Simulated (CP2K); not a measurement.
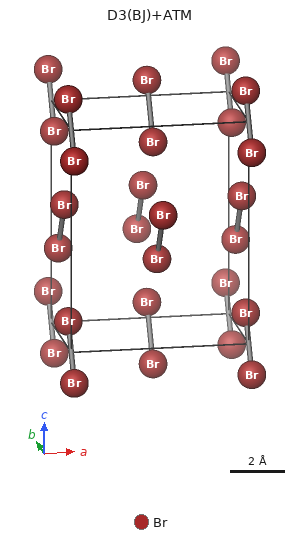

Solid Br (set up in Cmce), relaxed (cell and atoms) with several dispersion corrections. The picture shows the result with D3(BJ)+ATM. Style: ball-and-stick. Shown: the conventional cell (2 times the calculation's cell), slightly off an axis. Lengths and directions refer to the drawn axes.

Computed with CP2K 2026.2: revPBE GTH-PBE with UZH-DZVP basis. Set-up: k-point mesh 5 × 5 × 3; occupations fermi-dirac; smearing width 0.05 eV; optimiser BFGS; no spin polarisation.

```tsv
dispersion correction	volume (Å³/atom)	a (Å)	b (Å)	c (Å)
D3(BJ)+ATM	30.194	6.690	4.223	8.550
D3	31.716	6.643	4.416	8.648
D4	?	?	?	?
D3(BJ)	30.025	6.670	4.214	8.545
```

Question: One row is withheld. What does the calculation give there?

Answer: With D4 the volume is the smallest of the series, below D3(BJ) (30.025). The calculation gives 29.709 Å³/atom (a = 6.626 Å, b = 4.200 Å, c = 8.541 Å). In order of volume: D4 < D3(BJ) < D3(BJ)+ATM < D3; the spread is 6.8 %.

Whether another phase lies lower wasn't checked.

Run times: 4 timed runs behind this (inputs of 4 atoms) needed 61 s to 1.9 min of wall time each, on 4 MPI ranks of Arm Neoverse V1. Of these: revPBE+D3 cell relaxation, 61 s; revPBE+D4 cell relaxation, 72 s; revPBE+D3(BJ) cell relaxation, 73 s. Each time covers all that its run computed. The hosts were shared, so the times are rough.
